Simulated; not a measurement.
SnSb₂Te₄: band-structure calculation

The run: band-structure calculation of SnSb₂Te₄ (R-3m, 7 atoms in the cell). Method and program: DFT LDA, scalar-relativistic, plane waves, PAW, no spin polarisation.

The structure derives from an entry of the Crystallography Open Database.

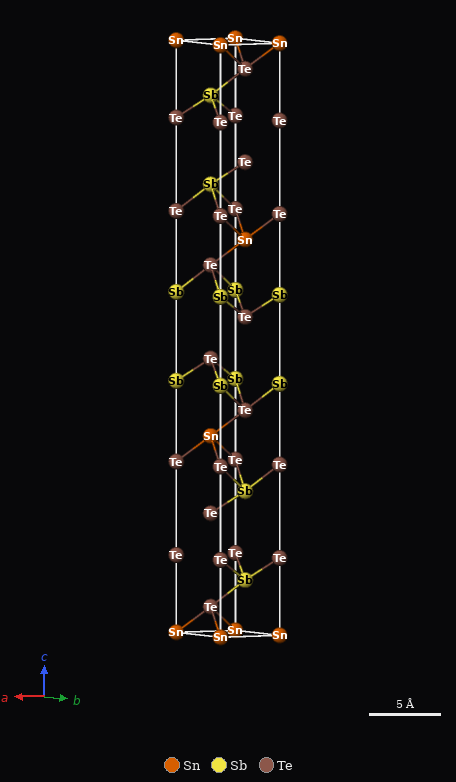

*The structure (ball-and-stick view of the cell 3 times as large as that of the calculation, set on its symmetry axes, seen at an oblique angle).*

Near neighbours in the crystal (not all of them lie inside the picture): Sn has 6 Te at 3.18 Å; Sb has 6 Te at 3.03 to 3.22 Å; Te has 3 Sb at 3.03 Å; Te has 3 Sb at 3.22 Å and 3 Sn at 3.18 Å.

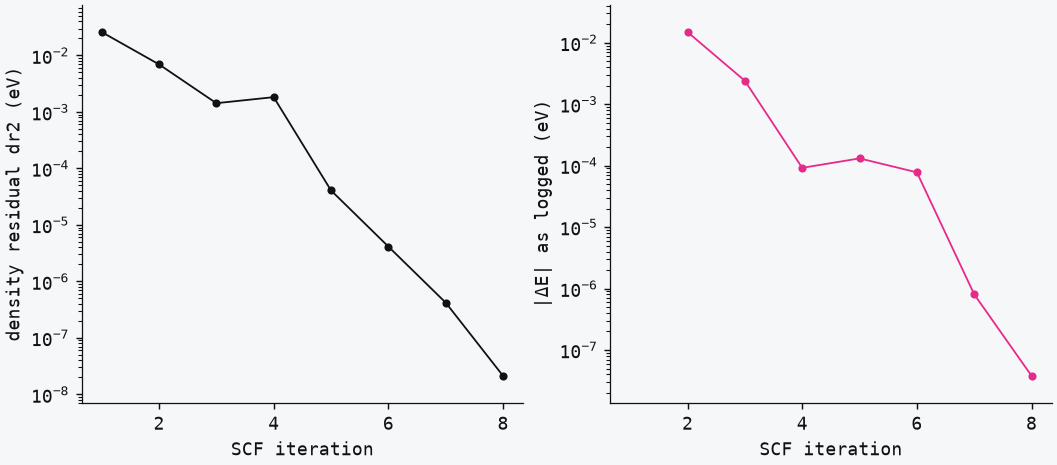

*Convergence of the self-consistent field: density residual dr2 and size of the energy change against the SCF iteration.*

The residual falls almost steadily, with no more than small rises.

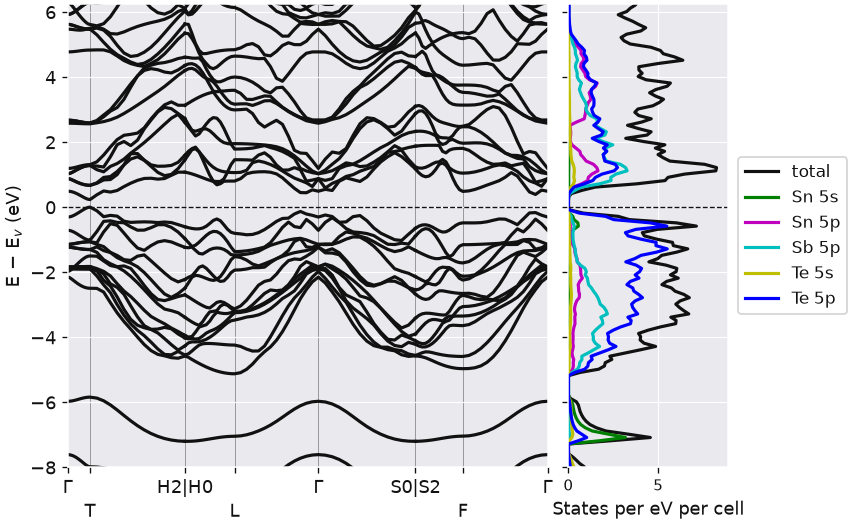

*Band structure along Γ–T–H2|H0–L–Γ–S0|S2–F–Γ and density of states (projected on Löwdin-orthogonalised atomic shells), with energies from the valence-band top.*

There is a gap of 0.23 eV on this path, direct, at T.

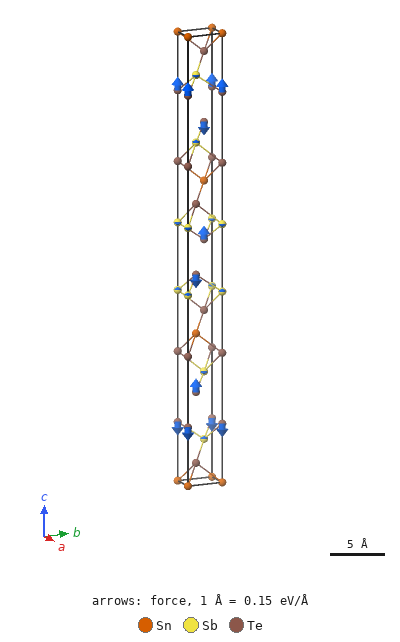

*Forces on the atoms as blue arrows (ball-and-stick view of the cell 3 times as large as that of the calculation, set on its symmetry axes, seen slightly off an axis); the smallest are left out.*

The largest act on Te4, Te5 (0.19 eV/Å). Atoms are counted from 1 in the order of the input and aren't labelled in the picture. The geometry is not a stationary point of this energy.

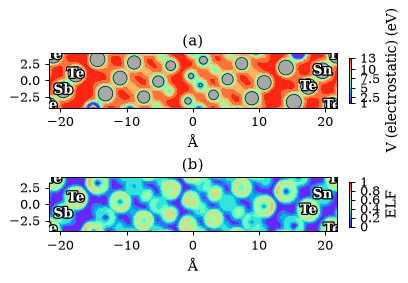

*(a) electrostatic potential energy of an electron; (b) electron localisation function on the (111) plane of the conventional cell. Grey discs, where drawn, cover atomic cores.*

The section cuts through Sn, Sb and Te sites. Sb–Te (3.03 Å): the ELF is about 0.60 at the midpoint. Sn–Te (3.18 Å): the ELF peaks at about 0.65 in the valence shell of Te, 1.3 Å from its nucleus, and drops to about 0.35 between the two atoms. Sb–Te (3.22 Å): the ELF peaks at about 0.65 in the valence shell of Te, 1.2 Å from its nucleus, and drops to about 0.40 between the two atoms. Outside the cores the potential energy rises away from the atoms and is highest about 2.8 Å from the nearest atoms; outside the discs it spans about 11 eV, and its zero is arbitrary. In a PAW calculation such maps are meaningful between the atoms, not at the nuclei.

The input and output of the run follow.

**Input**
```yaml
crystal:
  lattice:
    - [2.1947384508, 1.2671328354, 14.1874399384]
    - [-2.1947384508, 1.2671328354, 14.1874399384]
    - [0.0, -2.5342656708, 14.1874399384]
  atoms:
    - { symbol: Sn, position: [0.0, 0.0, 0.0] }
    - { symbol: Sb, position: [0.4249139992, 0.4249139992, 0.4249139992] }
    - { symbol: Sb, position: [0.5750860008, 0.5750860008, 0.5750860008] }
    - { symbol: Te, position: [0.1306364901, 0.1306364901, 0.1306364901] }
    - { symbol: Te, position: [0.8693635099, 0.8693635099, 0.8693635099] }
    - { symbol: Te, position: [0.2883837316, 0.2883837316, 0.2883837316] }
    - { symbol: Te, position: [0.7116162684, 0.7116162684, 0.7116162684] }
basis:
  ecutwfc: 420
kpoints:
  mp_grid: { grid: [12, 12, 12] }
  band_path:
    path:
      - [[0.0, 0.0, 0.0], [0.5, 0.5, 0.5], [0.82801537, 0.17198463, 0.5]]
      - [[0.5, -0.17198463, 0.17198463], [0.5, 0.0, 0.0], [0.0, 0.0, 0.0], [0.33599231, -0.33599231, 0.0]]
      - [[0.66400769, 0.0, 0.33599231], [0.5, 0.0, 0.5], [0.0, 0.0, 0.0]]
    npoints: 14
hamiltonian:
  xc: lda
scf:
  occupations: { method: gaussian, width: 0.02 }
  n_extra_bands: 17
output:
  forces: true
  stress: true
  eigenvalues: true
  populations: true
  dos: { projected: true, de: 0.02, nscf_kmesh: { grid: [18, 18, 18] } }
  bader: true
  write_density: true
  write_potential: true
  elf: true
  volumetric_format: npy
```

Command:
```bash
dft run input.yaml --threads 2 --pin off --max-ram 5120MiB --backend cpu --events-out ev --progress --plain --runs-dir out
```

**Log**
```
basis.fft_grid_basis auto: the FFT boxes are laid along the combinations [[1, -1, 0], [0, 1, 0], [0, -1, 1]] of the cell's own vectors, 4.389, 14.412 and 4.389 Å long. The dense box has 30×100×30 points. Along the cell's own vectors, as sized, it would have 100×100×100, 11.11 times as many. Of the 12 symmetry operations that the crystal satisfies within crystal.symmetry.tolerance (time reversal apart; of a slab, those that keep its plane) the dense box along the cell's own vectors carries 12, and the one as laid loses 8 of those. basis.fft_grid_basis: typed keeps the cell's own vectors: state it where this run's energies or levels are differenced outside the engine with another run's, or held beside a run that keeps those vectors. Those combinations have planes normal to reciprocal vector 3, as the cell's own vectors have. Each planar average written beside output.write_density, output.write_potential has a row for each plane of the box: 30. The volumetric files lie along those combinations, not along the cell's own vectors: a cube or XSF file states them, and fields.json those of NumPy files.
scf.n_extra_bands = 17 over 54 filled bands (N_el = 108.0): the run solves 71 bands
Engine: dft, aarch64-unknown-linux-gnu
Pseudopotentials: kind: paw
Pseudopotential: Sn, paw, valence charge 14, recommended cutoff 420 eV (normal), Sn.paw
Pseudopotential: Sb, paw, valence charge 15, recommended cutoff 420 eV (normal), Sb.paw
Pseudopotential: Te, paw, valence charge 16, recommended cutoff 420 eV (normal), Te.paw
Functional definition: SPW92
  exchange = slater_x
  correlation = pw_c
Crystal: 7 atoms, lattice volume = 236.734 Å³
Basis set: ecut = 420 eV, 4649 PW (Γ), FFT grids on a1−a2, a2, −a2+a3
Bands: 71, of which v1, the nominal top of the filled ones, is band 54 counted from 1 (53 counted from 0)
Symmetry: 12 space group operations
Space group: R-3m (ITA 166), of the structure as read, at distance tolerance 6.2e-5 Å
k-points: 189 of 1728
Non-local potential: Sn, projectors of the file, l = 0: 2, l = 1: 2, l = 2: 2, l = 3: 2
Non-local potential: Sb, projectors of the file, l = 0: 2, l = 1: 2, l = 2: 2, l = 3: 2
Non-local potential: Te, projectors of the file, l = 0: 2, l = 1: 2, l = 2: 2, l = 3: 2
PAW form: soft (Blöchl's): semilocal exchange-correlation on the pseudo side does not see the compensation charge
PAW frozen core: Sn, regenerated for the run's functional, and the local potential with it (the file was generated under x = pbe(κ = 0.804, μ = 0.2195149727645171), c = pbe(β = 0.06672455060314922))
PAW frozen core: Sb, regenerated for the run's functional, and the local potential with it (the file was generated under x = pbe(κ = 0.804, μ = 0.2195149727645171), c = pbe(β = 0.06672455060314922))
PAW frozen core: Te, regenerated for the run's functional, and the local potential with it (the file was generated under x = pbe(κ = 0.804, μ = 0.2195149727645171), c = pbe(β = 0.06672455060314922))
PAW one-centre angular grid: Sn, 590 points (default); XC on 64 Gauss nodes
PAW one-centre angular grid: Sb, 590 points (default); XC on 64 Gauss nodes
PAW one-centre angular grid: Te, 590 points (default); XC on 64 Gauss nodes
Initial density: superposition of atomic densities (neutral atoms: chi_scale 0, normalization atom), corrected by the library's trained network
Initial wavefunctions: pseudopotential atomic-orbital guess
Functional: x = slater, c = lda
SCF iter   1: F=—  HF=-45860.876906 eV  |F-HF|=—  |Δ(HF+E_count)|=         —  Δρ=4.98e-3  dr2=2.60e-2  ethr=1.77e-3  ⟨swp⟩=7.1  Hψ=56867  notcnv=0  defer=782
preconditioner: auto → Resta (q_TF=auto, 2.394 Å⁻¹)  ε∞=3.5  [insulator: Δε(μ)=0.229 eV  Ē_g=9.405 eV  σ=0.020 eV  W_gap=1.00  n_scr=58 (ndim 8)  ℏωp=14.9 eV  f_vac=0.025  D(μ)=0.00/eV (n_scr^D=0)  ε∞_Penn≈3.5]
SCF iter   2: F=—  HF=-45860.862025 eV  |F-HF|=—  |Δ(HF+E_count)|=   1.49e-2  Δρ=2.60e-3  dr2=6.96e-3  ethr=2.41e-5  ⟨swp⟩=2.3  Hψ=21178  notcnv=0  defer=1960
SCF iter   3: F=—  HF=-45860.859624 eV  |F-HF|=—  |Δ(HF+E_count)|=   2.40e-3  Δρ=3.52e-4  dr2=1.43e-3  ethr=6.45e-6  ⟨swp⟩=2.1  Hψ=19353  notcnv=0  defer=1960
SCF iter   4: F=—  HF=-45860.859532 eV  |F-HF|=—  |Δ(HF+E_count)|=   9.20e-5  Δρ=2.35e-4  dr2=1.83e-3  ethr=1.32e-6  ⟨swp⟩=2.0  Hψ=13301  notcnv=0  defer=1960
SCF iter   5: F=—  HF=-45860.859401 eV  |F-HF|=—  |Δ(HF+E_count)|=   1.31e-4  Δρ=9.04e-5  dr2=4.08e-5  ethr=1.32e-6  ⟨swp⟩=1.4  Hψ=11665  notcnv=0  defer=1960
SCF iter   6: F=—  HF=-45860.859479 eV  |F-HF|=—  |Δ(HF+E_count)|=   7.78e-5  Δρ=3.45e-5  dr2=4.14e-6  ethr=3.78e-8  ⟨swp⟩=2.2  Hψ=13970  notcnv=0  defer=1960
SCF iter   7: F=—  HF=-45860.859478 eV  |F-HF|=—  |Δ(HF+E_count)|=   8.05e-7  Δρ=8.54e-6  dr2=4.21e-7  ethr=3.83e-9  ⟨swp⟩=2.0  Hψ=17854  notcnv=0  defer=1960
SCF iter   8: F=-45860.859478 eV  HF=-45860.859478 eV  |F-HF|=1.89e-9  |Δ(HF+E_count)|=   3.80e-8  Δρ=2.51e-6  dr2=2.13e-8  ethr=9.26e-11  ⟨swp⟩=19.1  Hψ=110024  notcnv=0
SCF 1 converged in 8 iterations: F = -45860.859478 eV  dr2 = 2.13e-8
  greatest PAW one-centre occupation: 0.999 electrons in one spin orbital (limit 2), on the Te atom at site 4 (counted from 0), in its partial waves of l = 2
NSCF: frozen V_eff on 101 k-points
NSCF: frozen V_eff on 580 k-points
SCF converged after 8 iterations
Free energy (F): -45860.859478 eV
Harris-Foulkes:  -45860.859478 eV  (|F-HF|=1.89e-9)
Internal energy: -45860.859478 eV  (E = F + TS)
E sigma→0 (E₀):  -45860.859478 eV
Fermi energy:    8.224081 eV
--- Per-component energies (eV) ---
  E_band       = -1587.039033
  E_kinetic    = 1324.375962
  E_local      = -9830.076122  (includes V_loc(G=0)·N_el)
  E_nonlocal   = -517.399423
  E_hartree    = 5505.719902
  E_xc         = -1148.781808
  E_vxc        = -710.431393  (∫ρ·V_xc dr)
  E_paw        = -30881.656965  (= ΣΔE_a)
  E_vpaw       = -2864.941461  (= ΣTr[D̂ρ^β])
  E_aug_tail   = -0.000767  (compensation charges beyond the density's cutoff)
  E_ewald      = -10317.297446
  E_core_change = 4.257190  (= ΣΔE_core)
  E_smearing   = -0.000000  (= −TS)
  E_closure    = -0.000000  (closes the sum)
  Σ components = -45860.859478   (vs F -45860.859478, Δ=0.00e0)
--- Forces (eV/Å), atoms counted from 1 ---
  atom   1  Sn     0.00000000     0.00000000    -0.00000000
  atom   2  Sb     0.00000000    -0.00000000     0.04282567
  atom   3  Sb     0.00000000     0.00000000    -0.04282567
  atom   4  Te     0.00000000     0.00000000    -0.19415318
  atom   5  Te     0.00000000    -0.00000000     0.19415318
  atom   6  Te     0.00000000    -0.00000000     0.01252099
  atom   7  Te     0.00000000     0.00000000    -0.01252099
  max |Σ_I F_I| component: 2.31e-18 eV/Å
--- Stress (GPa, compression-positive) ---
       -3.299733       0.000000       0.000000
        0.000000      -3.299733      -0.000000
        0.000000      -0.000000      -3.437513
  P = ⅓ Tr σ = -3.3457 GPa (-33.457 kbar)
--- Band table (eV; the first three rows and the last of 189) ---
  k-point 0: bands = ["-28.5907", "-28.5907", "-28.5904", "-28.5904", "-28.5737", "-28.5737", "-28.5722", "-28.5722", "-28.5658", "-28.5657", "-28.3902", "-28.3900", "-28.3858", "-28.3858", "-28.3856", "-28.3856", "-28.3627", "-28.3627", "-28.3626", "-28.3626", "-21.2552", "-21.2552", "-21.2552", "-21.2552", "-21.2504", "-21.2504", "-21.2503", "-21.2503", "-21.2503", "-21.2503", "-13.2685", "-13.2685", "-13.2551", "-13.2547", "-13.2547", "-4.5842", "-4.3404", "-3.5928", "-2.9742", "-0.4034", "0.4976", "2.1376", "5.9562", "6.1320", "6.2113", "6.2113", "6.2715", "6.2715", "6.8766", "6.8766", "6.9620", "6.9620", "7.3952", "7.8028", "8.5974", "8.9838", "8.9838", "9.1356", "9.1356", "9.2977", "10.6877", "10.7812", "10.7812", "12.8813", "13.5800", "13.7281", "13.7281", "14.0326", "14.0326", "14.4048", "14.6059"]
  k-point 1: bands = ["-28.5907", "-28.5906", "-28.5904", "-28.5903", "-28.5737", "-28.5737", "-28.5722", "-28.5722", "-28.5657", "-28.5657", "-28.3901", "-28.3900", "-28.3858", "-28.3858", "-28.3856", "-28.3856", "-28.3627", "-28.3626", "-28.3626", "-28.3626", "-21.2553", "-21.2553", "-21.2550", "-21.2550", "-21.2504", "-21.2504", "-21.2503", "-21.2503", "-21.2503", "-21.2503", "-13.2690", "-13.2680", "-13.2550", "-13.2547", "-13.2546", "-4.5270", "-4.2856", "-3.5484", "-2.9450", "-0.3936", "0.4310", "2.0551", "5.4898", "5.6473", "5.9870", "6.0109", "6.1417", "6.4576", "6.4990", "6.7605", "6.9766", "7.1169", "7.6594", "7.9381", "8.5325", "8.9081", "8.9746", "9.2444", "9.4224", "9.7833", "10.7869", "10.8320", "10.9109", "12.8017", "13.1596", "13.7504", "13.8109", "13.9167", "14.2022", "14.2656", "14.7945"]
  k-point 2: bands = ["-28.5906", "-28.5904", "-28.5904", "-28.5901", "-28.5738", "-28.5737", "-28.5723", "-28.5721", "-28.5656", "-28.5656", "-28.3900", "-28.3899", "-28.3859", "-28.3858", "-28.3857", "-28.3856", "-28.3626", "-28.3626", "-28.3624", "-28.3623", "-21.2556", "-21.2556", "-21.2544", "-21.2544", "-21.2508", "-21.2508", "-21.2503", "-21.2503", "-21.2500", "-21.2500", "-13.2703", "-13.2668", "-13.2558", "-13.2542", "-13.2535", "-4.3580", "-4.1238", "-3.4216", "-2.8646", "-0.3907", "0.2282", "1.8195", "4.7116", "5.1598", "5.4381", "5.6803", "5.7714", "5.7767", "6.4906", "6.6764", "6.8601", "7.1112", "7.6283", "7.8032", "8.7914", "9.0667", "9.2732", "9.6886", "9.7732", "10.1369", "11.0063", "11.0251", "11.5151", "12.2810", "13.1418", "13.4316", "14.0239", "14.0302", "14.2928", "14.5490", "14.7620"]
  k-point 188: bands = ["-28.5907", "-28.5907", "-28.5904", "-28.5904", "-28.5737", "-28.5737", "-28.5722", "-28.5722", "-28.5658", "-28.5657", "-28.3902", "-28.3900", "-28.3858", "-28.3858", "-28.3856", "-28.3856", "-28.3627", "-28.3627", "-28.3626", "-28.3626", "-21.2552", "-21.2552", "-21.2552", "-21.2552", "-21.2504", "-21.2504", "-21.2503", "-21.2503", "-21.2503", "-21.2503", "-13.2685", "-13.2685", "-13.2551", "-13.2547", "-13.2547", "-4.4924", "-4.4763", "-3.4137", "-3.1395", "-0.0879", "0.1231", "2.2652", "5.6130", "6.2069", "6.2069", "6.2811", "6.2811", "6.6065", "6.8041", "6.8041", "7.0438", "7.0438", "7.0935", "8.1072", "8.3410", "8.7783", "8.7783", "9.3871", "9.3871", "9.4150", "10.6700", "10.6972", "10.6972", "12.9374", "13.5791", "13.5791", "13.6068", "13.7244", "14.4003", "14.4003", "15.1465"]
--- Löwdin populations: 7 sites ---
  site symbol       q [e]
     0     Sn     13.8821
     1     Sb     14.7174
     2     Sb     14.7174
     3     Te     16.0904
     4     Te     16.0904
     5     Te     16.1296
     6     Te     16.1296
  spilling = 0.002250 (of n_electrons = 108.000000)
--- Bader charges: 7 sites ---
  site symbol  charge [e]  shift [e]
     0     Sn      0.5993     0.0000
     1     Sb      0.5239     0.0000
     2     Sb      0.5239     0.0000
     3     Te     -0.3014     0.0000
     4     Te     -0.3014     0.0000
     5     Te     -0.5222     0.0000
     6     Te     -0.5222     0.0000
  estimated error of the sums over rays = 3.2e-4 e
```

**File bader_charges.tsv**
```
# site	symbol	x_ang	y_ang	z_ang	partial_charge_e	electrons	volume_ang3	relative_density_drop	shared_charge_e	partial_wave_shift_e
# quadrature_error_electrons = 3.2e-4
0	Sn	0.0000	0.0000	0.0000	0.59931	49.40069	26.67	-	0.59931	0.00000
1	Sb	0.0000	0.0000	18.0853	0.52389	50.47611	27.32	-	0.52389	0.00000
2	Sb	0.0000	0.0000	24.4770	0.52389	50.47611	27.32	-	0.52389	0.00000
3	Te	0.0000	0.0000	5.5602	-0.30137	52.30137	41.16	-	-0.30137	0.00000
4	Te	0.0000	0.0000	37.0021	-0.30136	52.30136	41.16	-	-0.30136	0.00000
5	Te	0.0000	0.0000	12.2743	-0.52218	52.52218	36.55	-	-0.52218	0.00000
6	Te	0.0000	0.0000	30.2880	-0.52219	52.52219	36.55	-	-0.52219	0.00000
```

**File populations.tsv**
```
# site	symbol	l	j	q
# orbitals = lowdin
# n_electrons = 108.000000
# spilling = 0.002250
0	Sn	0_5S	-	1.887636
0	Sn	1_5P	-	1.996033
0	Sn	2_4D	-	9.998435
1	Sb	0_5S	-	1.943513
1	Sb	1_5P	-	2.774660
1	Sb	2_4D	-	9.999218
2	Sb	0_5S	-	1.943513
2	Sb	1_5P	-	2.774660
2	Sb	2_4D	-	9.999218
3	Te	0_5S	-	1.907467
3	Te	1_5P	-	4.184005
3	Te	2_4D	-	9.998950
4	Te	0_5S	-	1.907467
4	Te	1_5P	-	4.184005
4	Te	2_4D	-	9.998950
5	Te	0_5S	-	1.841609
5	Te	1_5P	-	4.289504
5	Te	2_4D	-	9.998517
6	Te	0_5S	-	1.841609
6	Te	1_5P	-	4.289504
6	Te	2_4D	-	9.998517
```

**Results in brief**

```json
{"quantity": "outcome", "value": "converged"}
{"quantity": "space group (tolerance 0.01 Å)", "value": "R-3m (166)"}
{"quantity": "electrons treated", "value": "108"}
{"quantity": "free energy", "value": "−45860.8595 eV"}
{"quantity": "Fermi energy", "value": "8.224 eV"}
{"quantity": "gap on the k-point mesh", "value": "0.23 eV"}
{"quantity": "gap on the band path", "value": "0.23 eV"}
{"quantity": "pressure", "value": "−3.35 GPa"}
{"quantity": "largest force (length of the vector)", "value": "0.194 eV/Å"}
{"quantity": "hardware", "value": "2 threads of Arm Neoverse V2, 24 GiB of memory available, shared host"}
{"quantity": "wall time", "value": "6.1 min (CPU time 12 min)"}
{"quantity": "peak memory", "value": "4.8 GiB"}
```

Spin-orbit coupling is left out, which matters for Sb and Te.
